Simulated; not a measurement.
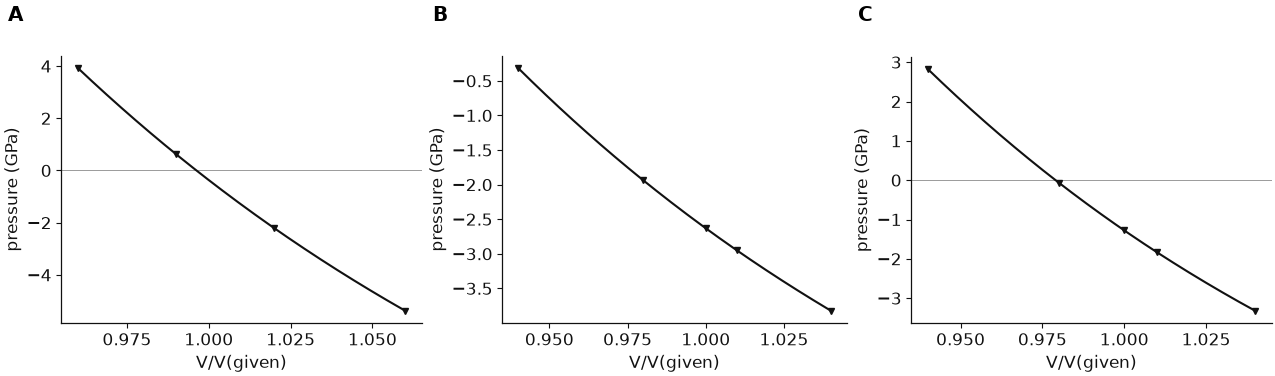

Each panel shows the pressure against V/V(given) for one of these solids: La₃In, Pm-3m (No. 221), 32.9 Å³/atom; YIn₃, Pm-3m (No. 221), 24.3 Å³/atom; ZrS₂, P-3m1 (No. 164), 22.3 Å³/atom.

Calculation: periodic Kohn-Sham DFT of a crystal at fixed atoms, scaled to the stated factor times the given cell; pressure positive in compression, energy less spherical unpolarised free atoms. Level: PBEsol.

### Which panel belongs to which solid?

A is ZrS₂ (pressure from −5.375 GPa to 3.928 GPa); B is La₃In (pressure from −3.823 GPa to −0.314 GPa); C is YIn₃ (pressure from −3.321 GPa to 2.825 GPa).

For La₃In, limits of the calculation: field gradient without spin-orbit coupling on heavy atoms; no gap: field gradients move with the k mesh; no spin-orbit coupling on heavy atoms; the volumes run don't bracket the minimum of the energy, so any equilibrium value is extrapolated.

For YIn₃, limits of the calculation: field gradient without spin-orbit coupling on heavy atoms; no gap: field gradients move with the k mesh.

For ZrS₂, limits of the calculation: PAW files made with PBE; the atomic fractions, and in a volume scan the shape, are frozen while scaling, which makes layered, chain and framework solids too stiff.

Time and hardware: 14 timed runs behind this (inputs of 3 to 4 atoms) needed 3.9 to 81 s of wall time each (median 14 s), on one thread of Arm Neoverse V1 or Arm Neoverse V2. Launch command: `dft run input.yaml --threads 1 --pin off --max-ram 4096MiB --backend cpu --events-out ev --progress --plain --runs-dir out`. The hosts were shared, and the program was a development build.
